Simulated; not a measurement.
# Run report: Si₈C₃, geometry relaxation (part 2 of 6)

The same run, continued: Si₈C₃ (interface cell, 44 atoms in the cell); DFT LDA, scalar-relativistic, plane waves, PAW, no spin polarisation; cutoff 420 eV, 7×5×2 k-mesh, Gaussian smearing of 0.05 eV. The structure derives from a Materials Project entry. It belongs to a series of runs on one base structure; here: film shifted by (0, 0) in the plane.

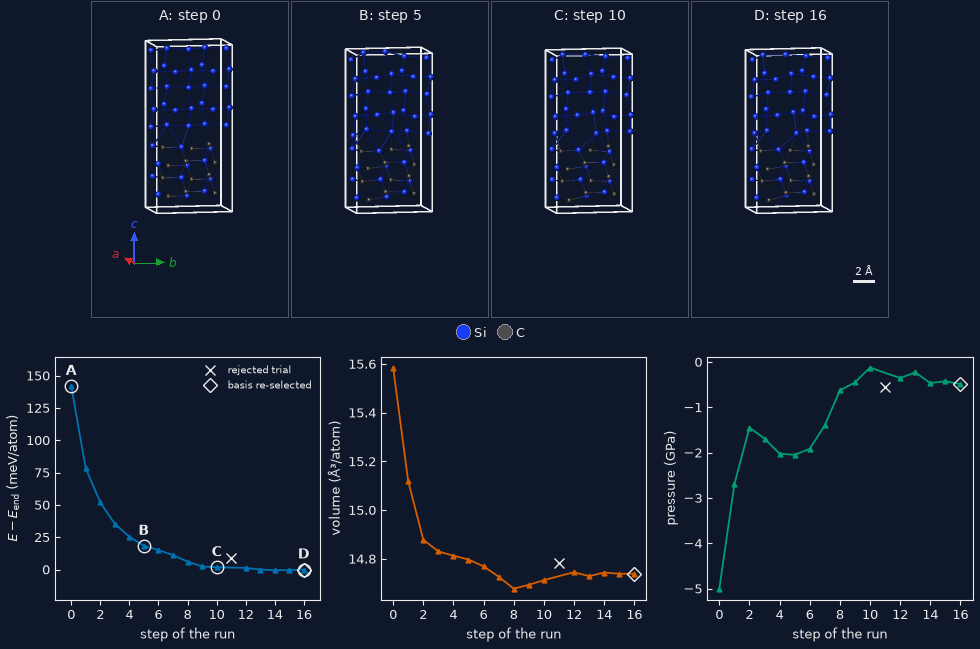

*Frames of the relaxation (ball-and-stick view of the cell of the calculation (origin shifted), seen at an oblique angle) above the curves, on which the letters mark them (the first geometry is step 0 here and step 1 in the log).*

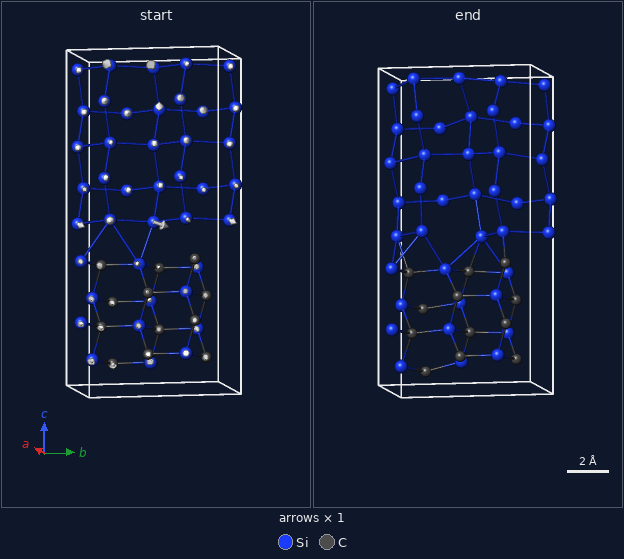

*Before (left) and after (right) the relaxation, at one scale (ball-and-stick view of the cell of the calculation (origin shifted), seen at an oblique angle). The white arrows give the displacements (without the part carried along by the change of the cell), at true length.*

The largest move relative to the cell is that of Si2, 0.91 Å. By element the largest moves are Si 0.91 Å, C 0.39 Å. The drawn cell changes as follows: a stays at 5.402 Å, b stays at 7.639 Å, c 16.617 → 15.715 Å (−5.4 %); the volume changes by −5.4 %. Among the contacts that change: Si2–Si3 2.339 → 3.452 Å, Si19–C25 2.978 → 1.966 Å, Si2–Si39 3.164 → 2.261 Å, Si18–C24 2.654 → 1.921 Å. New near contacts form: Si18–C24 (2.65 → 1.92 Å), Si19–C25 (2.98 → 1.97 Å), Si1–C43 (2.53 → 1.93 Å), Si2–Si39 (3.16 → 2.26 Å). Near contacts open: Si2–Si3 (2.34 → 3.45 Å). Among the angles that change: Si2–Si40–Si3 56.3° → 88.1°, Si2–Si7–Si6 109.5° → 82.6°, Si2–Si40–C38 139.3° → 114.4°. Over 15 geometry steps the energy falls by 143 meV per atom. Largest force component: 2.3 eV/Å at the start, 0.019 eV/Å at the end. Pressure: −5.00 GPa at the start and −0.49 GPa at the end. The line search rejected the trial step at point 11 (counted from 0) and went back. A last SCF at the same geometry on a re-selected plane-wave basis shifts the energy by +0.6 meV per atom. (Atoms are counted from 1 in the order of the input.)

```
basis re-selected at this cell: Δ(F+E_penalty+E_count) = +2.431e-2 eV, ΔP = -0.065 GPa vs the last step (what re-selecting the basis moved, of the pressure what is left beyond the Pulay correction that the steps carried, after the strain that the cell walked since its last selection, with what the two solves' SCF thresholds leave and, on support functions, any second-order correction that the steps lacked; it is no measure of the basis error at this ecutwfc). The dense FFT grid was sized anew with the basis: this SCF ran on 40×54×108 points, the steps before it on 40×54×120, so part of this shift can come from that change (see relax.cell in the input reference). This SCF's stress stands 1.25e-1 GPa from its target on what of the cell is left free (relax.cell.stress_tol is 1.50e-1 GPa) and its largest allowed force component is 1.93e-2 eV/Å (relax.f_tol is 2.00e-2 eV/Å): within both
SCF converged after 6 iterations
Free energy (F): -22386.690760 eV
Harris-Foulkes:  -22386.690760 eV  (|F-HF|=3.64e-12)
Internal energy: -22386.690380 eV  (E = F + TS)
E sigma→0 (E₀):  -22386.690570 eV
Entropy (-TS):   -0.000380 eV (-0.009 meV/atom)
Fermi energy:    7.772613 eV
--- Per-component energies (eV) ---
  E_band       = 278.577937
  E_kinetic    = 2438.345742
  E_local      = -6305.835262  (includes V_loc(G=0)·N_el)
  E_nonlocal   = 1191.664552
  E_hartree    = 2695.357592
  E_xc         = -2352.806523
  E_vxc        = -2254.868123  (∫ρ·V_xc dr)
  E_paw        = -16657.009584  (= ΣΔE_a)
  E_vpaw       = -181.444431  (= ΣTr[D̂ρ^β])
  E_aug_tail   = 0.000283  (compensation charges beyond the density's cutoff)
  E_ewald      = -3399.859755
  E_core_change = 3.452573  (= ΣΔE_core)
  E_smearing   = -0.000380  (= −TS)
  E_closure    = 0.000000  (closes the sum)
  Σ components = -22386.690760   (vs F -22386.690760, Δ=0.00e0)
--- Forces (eV/Å), atoms counted from 1 ---
  atom   1  Si     0.00073113    -0.00211671     0.00228918
  atom   2  Si    -0.00914366    -0.00643491    -0.01383836
  atom   3  Si    -0.00954923     0.00311639    -0.00661012
  atom   4  Si     0.00128387     0.00479301     0.01168800
  atom   5  Si     0.00626596     0.00266253    -0.00534183
  atom   6  Si    -0.00454978     0.00561792    -0.00118648
  atom   7  Si     0.00415607    -0.00007686    -0.00378210
  atom   8  Si    -0.00515643    -0.00632051     0.00059023
  atom   9  Si     0.00264099     0.00098397    -0.00225302
  atom  10  Si    -0.00190969     0.00141736     0.00543628
  atom  11  Si     0.01111100     0.00063485    -0.01371746
  atom  12  Si     0.01035189    -0.00154635     0.00120676
  atom  13  Si    -0.00327126     0.00782262     0.01028085
  atom  14  Si    -0.00236133    -0.00579933     0.00264174
  atom  15  Si    -0.00154656    -0.00180090    -0.00882940
  atom  16  Si     0.00388285    -0.00585052    -0.00822836
  atom  17  Si    -0.00789586     0.00409033     0.00076578
  atom  18  Si    -0.00692945     0.00104336     0.00704837
  atom  19  Si    -0.00360068    -0.00425911    -0.00309866
  atom  20  Si     0.00228140    -0.00183955     0.00249073
  atom  21  Si    -0.00501803     0.00301517    -0.00216552
  atom  22  Si    -0.00630592    -0.00661057     0.01688888
  atom  23  Si     0.00686044    -0.00723435     0.00362475
  atom  24  C      0.00423261    -0.00424399    -0.00668896
  atom  25  C     -0.00037740     0.01931815    -0.01342209
  atom  26  C     -0.00378395    -0.00622515     0.00519265
  atom  27  Si    -0.00955864    -0.00489926     0.01446489
  atom  28  Si     0.00153205     0.00298228    -0.00253051
  atom  29  Si     0.00046513    -0.00092627    -0.00433187
  atom  30  C      0.00226460     0.00491935    -0.00362005
  atom  31  C      0.00133530     0.00071037    -0.00743517
  atom  32  C      0.00076541     0.00112895    -0.00016972
  atom  33  Si     0.00161351     0.00678379     0.01158165
  atom  34  Si     0.00758643    -0.00117125     0.00314045
  atom  35  Si     0.00331582     0.00233203     0.00426667
  atom  36  C      0.00068304     0.00041260     0.00135521
  atom  37  C      0.00009346    -0.00187684     0.00447351
  atom  38  C     -0.00361562    -0.00411487     0.00021089
  atom  39  Si     0.00556067     0.00788944     0.00237291
  atom  40  Si     0.00539936     0.00328443     0.01012670
  atom  41  Si    -0.00112949    -0.00278702     0.00524848
  atom  42  C      0.01383342    -0.00745207     0.00170266
  atom  43  C     -0.00267139     0.00409063    -0.01661740
  atom  44  C     -0.00988533    -0.00551871    -0.00519786
  max |Σ_I F_I| component: 5.56e-5 eV/Å
--- Stress (GPa, compression-positive) ---
        0.336790       2.135110      -4.032478
        2.135110      -1.679960       1.584832
       -4.032478       1.584832      -0.125339
  P = ⅓ Tr σ = -0.4895 GPa (-4.895 kbar)
--- Band table (eV; the first three rows and the last of 36) ---
  k-point 0: bands = ["-8.3440", "-7.1075", "-6.3782", "-6.3176", "-5.6247", "-5.4661", "-5.1467", "-4.7493", "-4.5936", "-4.5221", "-4.2855", "-4.1681", "-3.8095", "-3.2134", "-2.2556", "-2.1866", "-1.9378", "-1.6907", "-1.5596", "-1.3631", "-1.1655", "-0.9949", "-0.9553", "-0.8248", "-0.6952", "-0.5248", "-0.3710", "-0.1784", "-0.0658", "0.1019", "0.2029", "0.3135", "0.5570", "0.6014", "0.8112", "1.0011", "1.0865", "1.3101", "1.3599", "1.7149", "1.8093", "1.8593", "2.0705", "2.1605", "2.3098", "2.6086", "2.7724", "3.1179", "3.1768", "3.3112", "3.4114", "3.5180", "3.5828", "3.5944", "3.6700", "3.7846", "3.9374", "3.9618", "4.0217", "4.0803", "4.1863", "4.1909", "4.4699", "4.4919", "4.6115", "4.7814", "4.8598", "4.8778", "5.0205", "5.0996", "5.1425", "5.3079", "5.4417", "5.6129", "5.6323", "5.7121", "5.8577", "5.9658", "6.0762", "6.1542", "6.3609", "6.4373", "6.6475", "6.6822", "6.8862", "7.1847", "7.5046", "7.5890", "7.8229", "8.2110", "8.3511", "8.5735", "8.7011", "8.8887", "9.1345", "9.2131", "9.2899", "9.5225", "9.6436", "9.6647", "9.9897", "10.2015", "10.2922", "10.3600", "10.4107", "10.4615", "10.6256", "10.7251", "10.7693", "10.7822", "10.8789", "11.1300", "11.2338", "11.3371", "11.5109", "11.5198", "11.5441", "11.6473", "11.7453", "11.9194", "12.0921", "12.2183", "12.2542", "12.5016", "12.5099", "12.8357", "12.9355", "13.0380", "13.1411", "13.1829", "13.2796", "13.4053"]
  k-point 1: bands = ["-8.3439", "-7.1081", "-6.3783", "-6.3175", "-5.6183", "-5.4645", "-5.1439", "-4.7497", "-4.5902", "-4.5224", "-4.3883", "-4.1430", "-3.7155", "-3.1558", "-2.2880", "-2.2604", "-2.1454", "-1.7007", "-1.4519", "-1.2149", "-1.1913", "-0.9622", "-0.8183", "-0.7594", "-0.6262", "-0.5229", "-0.4265", "-0.3254", "-0.1038", "-0.0773", "0.2059", "0.3430", "0.4561", "0.5288", "0.9286", "1.0270", "1.1502", "1.4043", "1.5054", "1.7085", "1.7988", "1.9248", "2.0333", "2.1530", "2.3246", "2.3468", "2.7999", "2.9172", "3.1388", "3.2719", "3.3696", "3.4464", "3.6665", "3.6982", "3.7742", "3.8805", "3.9229", "3.9551", "4.1140", "4.2073", "4.2655", "4.3913", "4.4542", "4.5321", "4.5869", "4.6434", "4.7548", "4.8251", "4.9953", "5.0240", "5.1247", "5.2101", "5.3643", "5.5313", "5.5515", "5.6740", "5.8270", "6.0061", "6.1552", "6.2620", "6.3735", "6.5457", "6.6195", "6.7902", "7.0753", "7.1902", "7.3434", "7.7270", "7.8805", "8.1865", "8.1954", "8.5233", "8.6403", "9.0023", "9.0875", "9.1976", "9.2887", "9.4519", "9.5692", "9.7808", "9.8273", "10.0312", "10.1611", "10.3043", "10.3541", "10.4557", "10.5101", "10.7442", "10.8102", "10.8748", "11.0045", "11.1513", "11.2877", "11.3925", "11.4035", "11.5454", "11.7407", "11.8307", "11.9417", "12.0547", "12.2821", "12.3892", "12.4327", "12.5767", "12.5948", "12.8173", "12.8402", "12.9543", "13.0308", "13.1724", "13.2697", "13.3688"]
  k-point 2: bands = ["-8.2627", "-7.1403", "-6.9050", "-5.9380", "-5.6319", "-5.4595", "-4.9979", "-4.6802", "-4.6127", "-4.4511", "-4.2287", "-4.0992", "-3.7548", "-3.2078", "-2.8674", "-2.1781", "-1.9000", "-1.5830", "-1.5654", "-1.4116", "-1.2325", "-0.9768", "-0.9257", "-0.7563", "-0.6591", "-0.5591", "-0.4487", "-0.2876", "-0.1866", "-0.0107", "0.0721", "0.3112", "0.5809", "0.6809", "0.8893", "1.0682", "1.2397", "1.5074", "1.7971", "1.8700", "1.8872", "2.0529", "2.1601", "2.3546", "2.4500", "2.6608", "2.7878", "2.9702", "3.0879", "3.1650", "3.2155", "3.2955", "3.4570", "3.5285", "3.6899", "3.7634", "3.8374", "3.9278", "4.0438", "4.1149", "4.2269", "4.3284", "4.4297", "4.4776", "4.5626", "4.6541", "4.7077", "4.7975", "4.9051", "4.9671", "5.1210", "5.2407", "5.3968", "5.4795", "5.6251", "5.7055", "5.8204", "5.8355", "6.0357", "6.1183", "6.2615", "6.4690", "6.5121", "6.6353", "6.7846", "6.8909", "7.3584", "7.4350", "7.9091", "8.4835", "8.7217", "8.8462", "8.9919", "9.0786", "9.2329", "9.3497", "9.5333", "9.6897", "9.7832", "9.9129", "10.0754", "10.1721", "10.2811", "10.3158", "10.5000", "10.6165", "10.7053", "10.8074", "10.8557", "10.9179", "11.0569", "11.1357", "11.1748", "11.3062", "11.4358", "11.5669", "11.6476", "11.7571", "11.9682", "12.0735", "12.2143", "12.3301", "12.3607", "12.4183", "12.5929", "12.6922", "12.7619", "12.9294", "13.0446", "13.1243", "13.2835", "13.3173"]
  k-point 35: bands = ["-7.5323", "-7.0168", "-6.6126", "-6.2525", "-5.8549", "-5.7504", "-5.5369", "-5.0814", "-4.7892", "-4.5877", "-4.5175", "-3.9095", "-3.4257", "-2.8633", "-2.6282", "-2.4641", "-2.2952", "-2.0953", "-2.0220", "-1.8442", "-1.6206", "-1.1147", "-0.8830", "-0.7923", "-0.7094", "-0.4499", "-0.2821", "-0.2165", "-0.0720", "0.1198", "0.4629", "0.5534", "0.8075", "0.8795", "1.0745", "1.3725", "1.4909", "1.7430", "1.7912", "1.9919", "2.0917", "2.1650", "2.3606", "2.5010", "2.5434", "2.6740", "2.8545", "2.8922", "2.9299", "3.0305", "3.2700", "3.3753", "3.4788", "3.6003", "3.6483", "3.7715", "3.8893", "3.9427", "4.0102", "4.0902", "4.1826", "4.2976", "4.4161", "4.5800", "4.6581", "4.8764", "4.9391", "4.9941", "5.0805", "5.1230", "5.2561", "5.2700", "5.3276", "5.4962", "5.6702", "5.7121", "5.8322", "5.9130", "6.0168", "6.1722", "6.2843", "6.3823", "6.6406", "6.7204", "6.8859", "6.9614", "7.2969", "7.5807", "8.0786", "8.7248", "8.9855", "9.1615", "9.2091", "9.3465", "9.4111", "9.7275", "9.9182", "9.9839", "10.1562", "10.1924", "10.2642", "10.3899", "10.5047", "10.5554", "10.6745", "10.7964", "10.8289", "10.9499", "10.9838", "11.0889", "11.1534", "11.1930", "11.3270", "11.4033", "11.4719", "11.5545", "11.6612", "11.7191", "11.8489", "11.9304", "12.0111", "12.1233", "12.1763", "12.2569", "12.3509", "12.3939", "12.4784", "12.5704", "12.6731", "12.7874", "12.8361", "12.9417"]
```

Run time: the LDA cell relaxation behind this (44 atoms in its input) took 7.9 min on 8 threads of AMD EPYC 9R45 (Zen 5), with a peak memory of 4.9 GiB. Command: `dft run input.yaml --threads 8 --pin off --max-ram 20480MiB --backend cpu --events-out ev --progress --plain --runs-dir out`. The host was shared, and the program was a development build.
